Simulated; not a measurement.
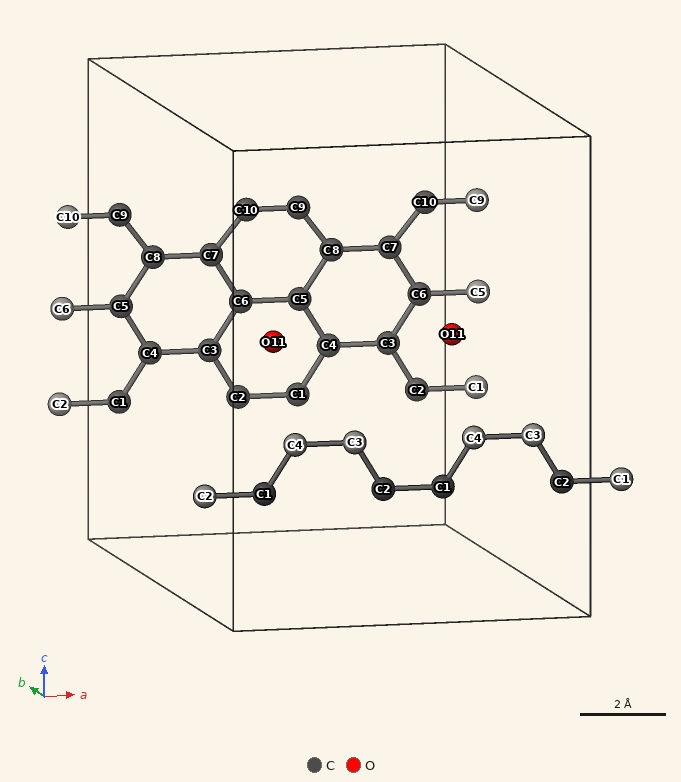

Figure 1. The structure as given in the input (ball-and-stick view of the 2 × 1 repeat of the cell, with the vacuum cut short, seen slightly off an axis; neighbours outside the cell are drawn fainter; atoms are numbered from 1 in the order of the input).

Run report: C₁₀O, geometry relaxation (part 1 of 3)

System: C₁₀O (slab, 11 atoms in the cell).
Method: DFT PBE, scalar-relativistic, plane waves, PAW, PAW set soft_1, no spin polarisation.

The structure derives from a Materials Project entry. The run did not end well. The input holds or restrains some coordinates. Figures and captions count atoms from 1; the log counts them from 0 in places.

Log:
```
Engine: dft, x86_64-unknown-linux-gnu
Pseudopotentials: kind: paw
Pseudopotential: C, paw, valence charge 4, recommended cutoff 420 eV (normal), [file]
Pseudopotential: O, paw, valence charge 6, recommended cutoff 420 eV (normal), [file]
Functional definition: PBE
  parameter kappa = 0.804
  parameter beta = 0.06672455060314922
  exchange = pbe_x(kappa = kappa, mu = beta*pi^2/3)
  correlation = pbe_c(beta = beta)
Crystal: 11 atoms, lattice volume = 745.956 Å³
Basis set: ecut = 420 eV, 14525 PW (Γ), exchange–correlation on 60×120×288 points (8 copies of the dense FFT grid, shifted against one another)
Bands: 34, of which v1, the nominal top of the filled ones, is band 23 counted from 1 (22 counted from 0)
Symmetry: 1 space group operations
Space group: P1 (ITA 1), of the structure as read, at distance tolerance 9.1e-5 Å
k-points: 11 of 21 (time reversal used)
Non-local potential: C, projectors of the file, l = 0: 2, l = 1: 2, l = 2: 1
Non-local potential: O, projectors of the file, l = 0: 2, l = 1: 2, l = 2: 1
PAW form: soft (Blöchl's): semilocal exchange-correlation on the pseudo side does not see the compensation charge
PAW one-centre angular grid: C, 110 points (default); XC on 64 Gauss nodes
PAW one-centre angular grid: O, 110 points (default); XC on 64 Gauss nodes
Initial density: superposition of atomic densities (neutral atoms: chi_scale 0, normalization atom)
Initial wavefunctions: pseudopotential atomic-orbital guess
Functional: x = pbe(κ = 0.804, μ = 0.2195149727645171), c = pbe(β = 0.06672455060314922)
SCF iter   1: F=—  HF=-3067.405706 eV  |F-HF|=—  |Δ(HF+E_count)|=         —  Δρ=4.97e-2  dr2=1.61e1  ethr=3.10e-3  p=0.000 e·Å  D=1.82e-7 V/Å  ΔV_dip=-0.00 eV  dr2_dipole=9.70e-2  V_vac-E_F(+/−)=8.44/8.44 eV  ⟨swp⟩=7.9  Hψ=2085  notcnv=0  defer=7
efield: sawtooth ramp at fractional position 0.7951 (placed from the atoms, in the widest stretch of the axis that holds none; the zero of the levels goes with the place), width 0.0400; the density the first Hamiltonian is built on has a dipole p = 0.000 e·Å; the dipole correction subtracts the counter field D = 1.82e-7 V/Å, which shifts the + side's vacuum level by -0.00 eV against the − side's; the planar-averaged density in the ramp window peaks in size at 4.2e-7 e/Å³
preconditioner: auto → LDOS  [insulator: Δε(μ)=0.363 eV  Ē_g=12.960 eV  σ=0.100 eV  W_gap=0.60  n_scr=62 (ndim 8)  ℏωp=9.1 eV  f_vac=0.766  D(μ)=4.57/eV (n_scr^D=16)  ε∞_Penn≈1.5  β→1.0]
SCF iter   2: F=—  HF=-3064.210919 eV  |F-HF|=—  |Δ(HF+E_count)|=    3.19e0  Δρ=5.83e-2  dr2=4.79e1  ethr=3.10e-3  p=-0.091 e·Å  D=-2.22e-2 V/Å  ΔV_dip=0.45 eV  dr2_dipole=3.93e0  V_vac-E_F(+/−)=4.66/4.21 eV  ⟨swp⟩=4.5  Hψ=1094  notcnv=0  defer=45  recentre
SCF iter   3: F=—  HF=-3061.710402 eV  |F-HF|=—  |Δ(HF+E_count)|=    2.50e0  Δρ=1.25e-2  dr2=7.85e-1  ethr=3.10e-3  p=0.038 e·Å  D=9.19e-3 V/Å  ΔV_dip=-0.19 eV  dr2_dipole=2.49e-5  V_vac-E_F(+/−)=6.60/6.79 eV  ⟨swp⟩=3.5  Hψ=938  notcnv=0  defer=54
SCF iter   4: F=—  HF=-3061.548195 eV  |F-HF|=—  |Δ(HF+E_count)|=   1.62e-1  Δρ=6.14e-3  dr2=2.56e-1  ethr=1.71e-3  p=0.057 e·Å  D=1.39e-2 V/Å  ΔV_dip=-0.28 eV  dr2_dipole=9.72e-3  V_vac-E_F(+/−)=6.00/6.28 eV  ⟨swp⟩=2.8  Hψ=778  notcnv=0  defer=54
SCF iter   5: F=—  HF=-3061.531189 eV  |F-HF|=—  |Δ(HF+E_count)|=   1.70e-2  Δρ=1.76e-3  dr2=2.19e-2  ethr=5.56e-4  p=0.064 e·Å  D=1.56e-2 V/Å  ΔV_dip=-0.32 eV  dr2_dipole=1.03e-3  V_vac-E_F(+/−)=6.00/6.32 eV  ⟨swp⟩=1.0  Hψ=320  notcnv=0  defer=54
SCF iter   6: F=—  HF=-3061.530708 eV  |F-HF|=—  |Δ(HF+E_count)|=   4.81e-4  Δρ=8.84e-4  dr2=3.13e-3  ethr=4.77e-5  p=0.065 e·Å  D=1.58e-2 V/Å  ΔV_dip=-0.32 eV  dr2_dipole=1.20e-4  V_vac-E_F(+/−)=6.00/6.32 eV  ⟨swp⟩=1.0  Hψ=320  notcnv=0  defer=54
SCF iter   7: F=—  HF=-3061.530493 eV  |F-HF|=—  |Δ(HF+E_count)|=   2.15e-4  Δρ=2.65e-4  dr2=5.23e-4  ethr=6.80e-6  p=0.063 e·Å  D=1.54e-2 V/Å  ΔV_dip=-0.31 eV  dr2_dipole=1.69e-5  V_vac-E_F(+/−)=5.99/6.30 eV  ⟨swp⟩=2.3  Hψ=497  notcnv=0  defer=54
SCF iter   8: F=—  HF=-3061.530500 eV  |F-HF|=—  |Δ(HF+E_count)|=   6.47e-6  Δρ=1.22e-4  dr2=8.76e-5  ethr=1.14e-6  p=0.062 e·Å  D=1.51e-2 V/Å  ΔV_dip=-0.31 eV  dr2_dipole=9.61e-8  V_vac-E_F(+/−)=5.98/6.29 eV  ⟨swp⟩=2.5  Hψ=497  notcnv=0  defer=54
SCF iter   9: F=—  HF=-3061.530532 eV  |F-HF|=—  |Δ(HF+E_count)|=   3.20e-5  Δρ=7.88e-5  dr2=2.08e-5  ethr=3.40e-8  p=0.062 e·Å  D=1.50e-2 V/Å  ΔV_dip=-0.30 eV  dr2_dipole=9.22e-8  V_vac-E_F(+/−)=5.98/6.28 eV  ⟨swp⟩=24.1  Hψ=3127  notcnv=0
SCF iter  10: F=-3061.530539 eV  HF=-3061.530539 eV  |F-HF|=3.58e-7  |Δ(HF+E_count)|=   7.24e-6  Δρ=2.73e-5  dr2=5.90e-6  ethr=3.40e-8  p=0.061 e·Å  D=1.49e-2 V/Å  ΔV_dip=-0.30 eV  dr2_dipole=4.24e-8  V_vac-E_F(+/−)=5.98/6.28 eV  ⟨swp⟩=12.0  Hψ=1689  notcnv=0
SCF 1 converged in 10 iterations: F = -3061.530539 eV  dr2 = 5.90e-6
  greatest PAW one-centre occupation: 0.886 electrons in one spin orbital (limit 2), on the O atom at site 10 (counted from 0), in its partial waves of l = 0
relax step   1: F+E_penalty+E_count = -3061.53053911 eV  Δ(F+E_penalty+E_count) = +0.000e0 eV  max|allowed force component| = 2.481e-1 eV/Å  Δτ_max = 0.0000 Å  (10 SCF iters, dr2 threshold 1.56e-5 eV, accepted)
Initial density: handed on by an earlier stage of this run
Initial wavefunctions: those handed on with the density
iter 1 solved again at ethr=8.86e-5 eV; its pass at ethr=3.10e-3 eV (dr2=4.07e-2 eV) is discarded
SCF iter   1: F=—  HF=-3061.550044 eV  |F-HF|=—  |Δ(HF+E_count)|=         —  Δρ=4.46e-3  dr2=4.04e-2  ethr=8.86e-5  p=0.061 e·Å  D=1.49e-2 V/Å  ΔV_dip=-0.30 eV  dr2_dipole=5.80e-4  V_vac-E_F(+/−)=5.96/6.26 eV  ⟨swp⟩=1.0  Hψ=1054  notcnv=0  defer=54
efield: sawtooth ramp at fractional position 0.7951 (handed on by an earlier solve), width 0.0400; the density the first Hamiltonian is built on has a dipole p = 0.061 e·Å; the dipole correction subtracts the counter field D = 1.49e-2 V/Å, which shifts the + side's vacuum level by -0.30 eV against the − side's; the planar-averaged density in the ramp window peaks in size at 5.6e-7 e/Å³
preconditioner: auto → LDOS  [metal: Δε(μ)=0.092 eV  Ē_g=12.015 eV  σ=0.100 eV  W_gap=0.47  n_scr=62 (ndim 8)  ℏωp=9.2 eV  f_vac=0.784  D(μ)=8.09/eV (n_scr^D=22)  β→1.0]
SCF iter   2: F=—  HF=-3061.551796 eV  |F-HF|=—  |Δ(HF+E_count)|=   1.75e-3  Δρ=3.24e-3  dr2=3.63e-2  ethr=8.79e-5  p=0.066 e·Å  D=1.60e-2 V/Å  ΔV_dip=-0.32 eV  dr2_dipole=1.21e-3  V_vac-E_F(+/−)=5.95/6.27 eV  ⟨swp⟩=2.0  Hψ=551  notcnv=0  defer=54
SCF iter   3: F=—  HF=-3061.547979 eV  |F-HF|=—  |Δ(HF+E_count)|=   3.82e-3  Δρ=9.66e-4  dr2=2.56e-3  ethr=7.90e-5  p=0.066 e·Å  D=1.60e-2 V/Å  ΔV_dip=-0.32 eV  dr2_dipole=1.95e-5  V_vac-E_F(+/−)=5.95/6.28 eV  ⟨swp⟩=1.1  Hψ=321  notcnv=0  defer=54
SCF iter   4: F=—  HF=-3061.548165 eV  |F-HF|=—  |Δ(HF+E_count)|=   1.86e-4  Δρ=2.96e-4  dr2=7.03e-4  ethr=5.56e-6  p=0.067 e·Å  D=1.62e-2 V/Å  ΔV_dip=-0.33 eV  dr2_dipole=4.76e-5  V_vac-E_F(+/−)=5.95/6.28 eV  ⟨swp⟩=1.0  Hψ=323  notcnv=0  defer=54
SCF iter   5: F=—  HF=-3061.548253 eV  |F-HF|=—  |Δ(HF+E_count)|=   8.75e-5  Δρ=1.38e-4  dr2=2.51e-4  ethr=1.53e-6  p=0.067 e·Å  D=1.63e-2 V/Å  ΔV_dip=-0.33 eV  dr2_dipole=1.81e-5  V_vac-E_F(+/−)=5.95/6.28 eV  ⟨swp⟩=1.0  Hψ=320  notcnv=0  defer=54
SCF iter   6: F=—  HF=-3061.548310 eV  |F-HF|=—  |Δ(HF+E_count)|=   5.78e-5  Δρ=7.28e-5  dr2=4.60e-5  ethr=5.46e-7  p=0.068 e·Å  D=1.64e-2 V/Å  ΔV_dip=-0.33 eV  dr2_dipole=2.58e-6  V_vac-E_F(+/−)=5.95/6.28 eV  ⟨swp⟩=1.2  Hψ=322  notcnv=0  defer=54
SCF iter   7: F=—  HF=-3061.548319 eV  |F-HF|=—  |Δ(HF+E_count)|=   8.94e-6  Δρ=2.28e-5  dr2=5.21e-6  ethr=9.99e-8  p=0.068 e·Å  D=1.64e-2 V/Å  ΔV_dip=-0.33 eV  dr2_dipole=2.05e-7  V_vac-E_F(+/−)=5.95/6.28 eV  ⟨swp⟩=1.8  Hψ=333  notcnv=0  defer=54
SCF iter   8: F=-3061.548323 eV  HF=-3061.548323 eV  |F-HF|=3.14e-7  |Δ(HF+E_count)|=   3.29e-6  Δρ=1.16e-5  dr2=1.44e-6  ethr=8.36e-9  p=0.068 e·Å  D=1.64e-2 V/Å  ΔV_dip=-0.33 eV  dr2_dipole=2.45e-8  V_vac-E_F(+/−)=5.95/6.28 eV  ⟨swp⟩=14.5  Hψ=1954  notcnv=0
SCF 2 converged in 8 iterations: F = -3061.548323 eV  dr2 = 1.44e-6
relax step   2: F+E_penalty+E_count = -3061.54832291 eV  Δ(F+E_penalty+E_count) = -1.778e-2 eV  max|allowed force component| = 2.480e-1 eV/Å  Δτ_max = 0.0717 Å  (8 SCF iters, dr2 threshold 3.85e-6 eV, accepted)
[... from here on the SCF iterations and repeated set-up lines of each step are left out, up to the last step ...]
SCF 3 converged in 9 iterations: F = -3061.596405 eV  dr2 = 1.50e-6
relax step   3: F+E_penalty+E_count = -3061.59640483 eV  Δ(F+E_penalty+E_count) = -4.808e-2 eV  max|allowed force component| = 2.438e-1 eV/Å  Δτ_max = 0.1950 Å  (9 SCF iters, dr2 threshold 3.84e-6 eV, accepted)
SCF 4 converged in 7 iterations: F = -3061.643919 eV  dr2 = 3.06e-5
relax step   4: F+E_penalty+E_count = -3061.64391918 eV  Δ(F+E_penalty+E_count) = -4.751e-2 eV  max|allowed force component| = 2.497e-1 eV/Å  Δτ_max = 0.1950 Å  (7 SCF iters, dr2 threshold 5.74e-5 eV, accepted)
SCF 5 converged in 7 iterations: F = -3061.698857 eV  dr2 = 2.10e-5
relax step   5: F+E_penalty+E_count = -3061.69885674 eV  Δ(F+E_penalty+E_count) = -5.494e-2 eV  max|allowed force component| = 3.318e-1 eV/Å  Δτ_max = 0.1950 Å  (7 SCF iters, dr2 threshold 6.03e-5 eV, accepted)
SCF 6 converged in 7 iterations: F = -3061.778463 eV  dr2 = 2.92e-5
relax step   6: F+E_penalty+E_count = -3061.77846329 eV  Δ(F+E_penalty+E_count) = -7.961e-2 eV  max|allowed force component| = 4.860e-1 eV/Å  Δτ_max = 0.1950 Å  (7 SCF iters, dr2 threshold 1.00e-4 eV, accepted)
SCF 7 converged in 7 iterations: F = -3061.886972 eV  dr2 = 6.67e-6
relax step   7: F+E_penalty+E_count = -3061.88697172 eV  Δ(F+E_penalty+E_count) = -1.085e-1 eV  max|allowed force component| = 6.107e-1 eV/Å  Δτ_max = 0.1950 Å  (7 SCF iters, dr2 threshold 1.00e-4 eV, accepted)
SCF 8 converged in 7 iterations: F = -3062.004661 eV  dr2 = 4.88e-6
relax step   8: F+E_penalty+E_count = -3062.00466126 eV  Δ(F+E_penalty+E_count) = -1.177e-1 eV  max|allowed force component| = 5.604e-1 eV/Å  Δτ_max = 0.1950 Å  (7 SCF iters, dr2 threshold 1.00e-4 eV, accepted)
SCF 9 converged in 7 iterations: F = -3062.097521 eV  dr2 = 3.34e-6
relax step   9: F+E_penalty+E_count = -3062.09752087 eV  Δ(F+E_penalty+E_count) = -9.286e-2 eV  max|allowed force component| = 3.942e-1 eV/Å  Δτ_max = 0.1950 Å  (7 SCF iters, dr2 threshold 1.00e-4 eV, accepted)
SCF 10 converged in 7 iterations: F = -3062.172924 eV  dr2 = 3.96e-5
relax step  10: F+E_penalty+E_count = -3062.17292386 eV  Δ(F+E_penalty+E_count) = -7.540e-2 eV  max|allowed force component| = 4.229e-1 eV/Å  Δτ_max = 0.2000 Å  (7 SCF iters, dr2 threshold 7.69e-5 eV, accepted)
SCF 11 converged in 7 iterations: F = -3062.293452 eV  dr2 = 4.82e-5
relax step  11: F+E_penalty+E_count = -3062.29345246 eV  Δ(F+E_penalty+E_count) = -1.205e-1 eV  max|allowed force component| = 8.907e-1 eV/Å  Δτ_max = 0.1950 Å  (7 SCF iters, dr2 threshold 8.85e-5 eV, accepted)
SCF 12 converged in 7 iterations: F = -3062.544383 eV  dr2 = 2.27e-5
relax step  12: F+E_penalty+E_count = -3062.54438312 eV  Δ(F+E_penalty+E_count) = -2.509e-1 eV  max|allowed force component| = 1.685e0 eV/Å  Δτ_max = 0.1950 Å  (7 SCF iters, dr2 threshold 1.00e-4 eV, accepted)
SCF 13 converged in 6 iterations: F = -3062.919631 eV  dr2 = 2.96e-5
relax step  13: F+E_penalty+E_count = -3062.91963133 eV  Δ(F+E_penalty+E_count) = -3.752e-1 eV  max|allowed force component| = 2.057e0 eV/Å  Δτ_max = 0.1950 Å  (6 SCF iters, dr2 threshold 1.00e-4 eV, accepted)
SCF 14 converged in 6 iterations: F = -3063.315539 eV  dr2 = 1.51e-5
relax step  14: F+E_penalty+E_count = -3063.31553851 eV  Δ(F+E_penalty+E_count) = -3.959e-1 eV  max|allowed force component| = 1.951e0 eV/Å  Δτ_max = 0.1950 Å  (6 SCF iters, dr2 threshold 1.00e-4 eV, accepted)
SCF 15 converged in 6 iterations: F = -3063.667340 eV  dr2 = 7.94e-6
relax step  15: F+E_penalty+E_count = -3063.66733968 eV  Δ(F+E_penalty+E_count) = -3.518e-1 eV  max|allowed force component| = 1.643e0 eV/Å  Δτ_max = 0.1950 Å  (6 SCF iters, dr2 threshold 1.00e-4 eV, accepted)
```

A run of the PBE relaxation behind this (11 atoms in its input) lasted 2.3 min of wall time on 2 threads of Intel Xeon 6975P-C (Granite Rapids), with a peak memory of 0.93 GiB. Command: `dft run input.yaml --threads 2 --pin off --max-ram 6144MiB --backend cpu --events-out ev --progress --plain --runs-dir out`. The host was shared, so the time is rough. The program was a development build.
